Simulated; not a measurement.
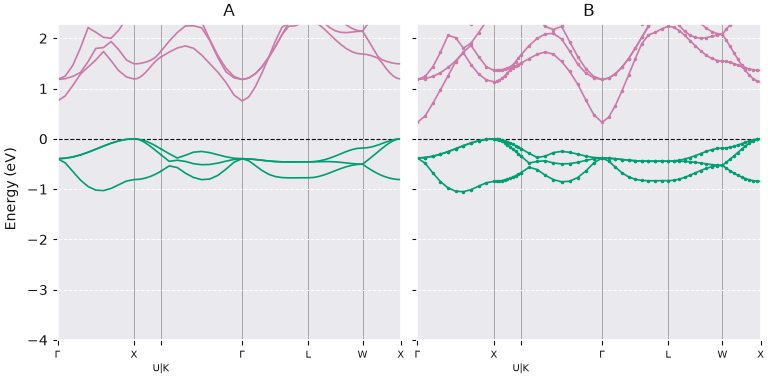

Band structures of two compounds with space group Fm-3m and 4 atoms in the cell that differ in one element, each in its own cell. Zero is the valence-band top, or the Fermi level for a metal. DFT, PBE, plane waves, PAW, no spin polarisation.

**Which panel is which compound? They are Cs$_{3}$Sb and Cs$_{3}$Bi.**

A is Cs$_{3}$Sb; B is Cs$_{3}$Bi. Gaps along the path: Cs$_{3}$Sb 0.75 eV (indirect), at 48.9 Å³ per atom; Cs$_{3}$Bi 0.33 eV (indirect), at 51.3 Å³ per atom. Going from Sb to the heavier Bi narrows the gap by 0.42 eV.

Spin-orbit coupling is left out, which matters for Bi.

Cost: of two timed runs behind this (PBE band structure), the shorter took 3.5 s of wall time and the longer 4.6 s, on 2 threads of Intel Xeon 6975P-C (Granite Rapids) or Intel Xeon Platinum 8488C (Sapphire Rapids). Shared hosts; development build.
